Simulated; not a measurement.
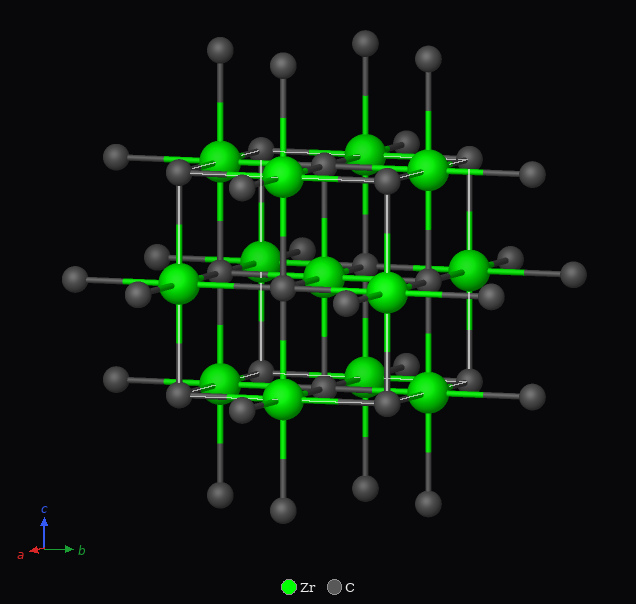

Structure drawing (ball-and-stick), viewed slightly off an axis. The lines enclose the conventional unit cell; boundary atoms appear with their images. A few atoms beyond the faces are included.

ZrC, space group Fm-3m (No. 225), a = 4.71 Å, b = 4.71 Å, c = 4.71 Å, α = 90.00°, β = 90.00°, γ = 90.00°.

The numbers come from DFT PBEsol, scalar-relativistic, plane waves, PAW, using plane-wave cutoff 420 eV, k-points about 0.12 Å⁻¹ apart, Gaussian smearing of 0.1 eV, no spin polarisation.

**Predict the gap.**

No gap: in this calculation bands cross the Fermi level.

**What is the computed pressure?**

The computed pressure is -5.7 GPa (stretched: it would shrink).

Provenance: a measured structure from the Crystallography Open Database. Earlier steps of the study may have refined or changed the cell and positions. It was run through an electronic-structure code as a DFT input.

At this level of theory the cell isn't at rest (stretched, at -6 GPa), so its distances can differ from those at equilibrium, the more so the softer the solid.

Run time: the PBEsol single point behind this (2 atoms in its input) took 12 s of wall time on one thread of Intel Xeon 6975P-C (Granite Rapids), with a peak memory of 0.44 GiB. The host was shared with other jobs. The program was a development build.
